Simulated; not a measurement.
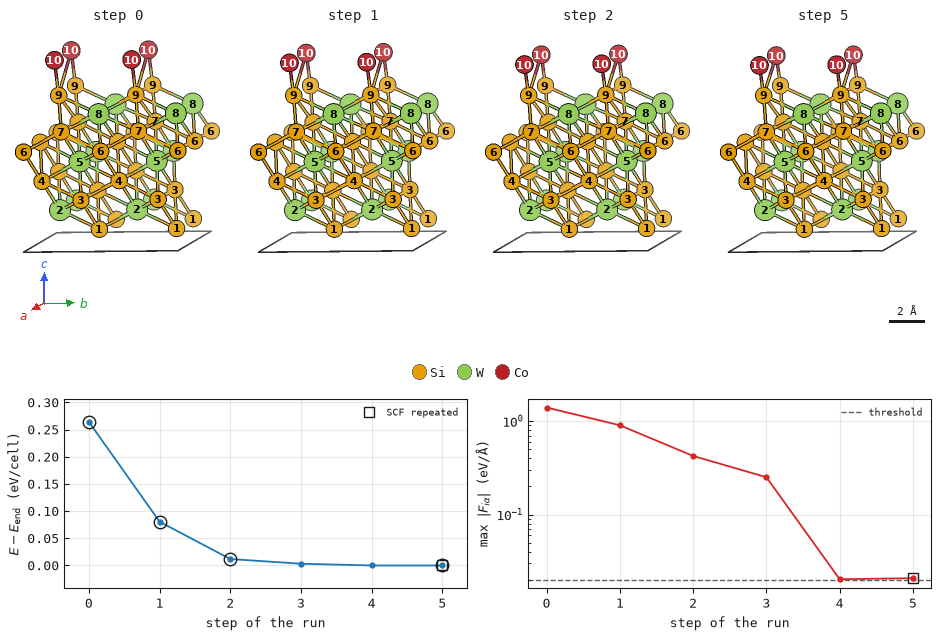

Frames of a constrained relaxation of a slab of composition CoSi6W3 (cut from the I4/mmm phase), marked on the history of the run. Style: ball-and-stick. Shown: the 2 × 2 repeat of the cell, outlined in the plane, without the vacuum, slightly off an axis.

Case: Co over the place (1/4, 0/4) of the surface cell, its height relaxed. The slab is the (1 0 1) face of Si2W with Co on it. 9 atoms are held fixed.

Level of theory: DFT PBEsol, scalar-relativistic, plane waves, PAW.

Input
```yaml
crystal:
  lattice:
    - [3.2024995635, 0.0, 0.0]
    - [-1.6012497817, 4.2232001595, 0.0]
    - [0.0, 0.0, 26.9092506126]
  atoms:
    - { symbol: Si, position: [0.4301706655, 0.8603413311, 0.3158765037] }
    - { symbol: W, position: [0.1437589316, 0.2875178631, 0.3527131645] }
    - { symbol: Si, position: [0.8573471976, 0.7146943951, 0.3895498253] }
    - { symbol: Si, position: [0.573929597, 0.1478591941, 0.4260013976] }
    - { symbol: W, position: [0.2864726649, 0.5728754144, 0.4627559927] }
    - { symbol: Si, position: [0.0007512549, 0.0014566059, 0.5000789032] }
    - { symbol: Si, position: [0.7148788123, 0.4290563272, 0.5379624458] }
    - { symbol: W, position: [0.4249674016, 0.8495558663, 0.5702575823] }
    - { symbol: Si, position: [0.1348209277, 0.2685091655, 0.6061027531] }
    - { symbol: Co, position: [0.3848209277, 0.2685091655, 0.6893455023], spin: 3.0 }
basis:
  ecutwfc: 420
kpoints:
  mp_grid: { grid: [10, 7, 1] }
hamiltonian:
  xc: pbesol
scf:
  occupations: { method: gaussian, width: 0.1 }
output:
  forces: true
  eigenvalues: true
  populations: true
  write_density: true
  write_potential: true
  elf: true
  volumetric_format: npy
magnetization:
  spin_polarized: true
relax:
  adjacent_minimum: "off"
  f_tol: 0.02
  max_steps: 25
  constraints: [{ sites: [0, 1, 2, 3, 4, 5, 6, 7, 8] }, { site: 9, fix: xy }]
efield:
  axis: 3
  dipole_correction: true
  ramp_width: 0.04
```

Command:
```bash
dft run input.yaml --threads 2 --pin off --max-ram 5120MiB --backend cpu --events-out ev --progress --plain --runs-dir out
```

Describe the path.

The run was cut off at its time limit before the relaxation converged, so the last structure is only a point on the way. After 4 accepted moves (5 points after the start) the energy has fallen by 0.264 eV per cell of the calculation. Largest force component left free by the constraints: 1.4 eV/Å at the start, 0.021 eV/Å at the end. 1 step only repeated the SCF at the same geometry. The largest move is that of Co10, 0.30 Å along the normal (−c). W and Si stay in place. The lattice vectors keep their values. Near-neighbour distances that change, for instance: Si9–Co10 2.379 → 2.094 Å, Si9–Co10 (another image) 3.284 → 3.085 Å. Among the angles between lasting bonds that change: Si7–Si9–Co10 118.0° → 115.4°, Si7–Si9–Co10 153.7° → 155.9°, W8–Si9–Co10 98.3° → 96.2°. From step 0 to 1: Co10 moves most (0.16 Å), energy −0.184 eV per cell of the calculation. From step 1 to 2: Co10 moves most (0.10 Å), energy −68.6 meV per cell of the calculation. From step 2 to 5: Co10 moves most (0.05 Å), energy −11.9 meV per cell of the calculation.

Limits of the set-up: the periodic images lie only 3.2 Å apart, so the values are limited by the cell's size.

The PBEsol relaxation behind this (10 atoms in its input) was stopped at its time limit after 6.6 min of wall time on 2 threads of Intel Xeon 6975P-C (Granite Rapids), with a peak memory of 1.4 GiB. The host was shared, so the time is rough. The program was a development build.
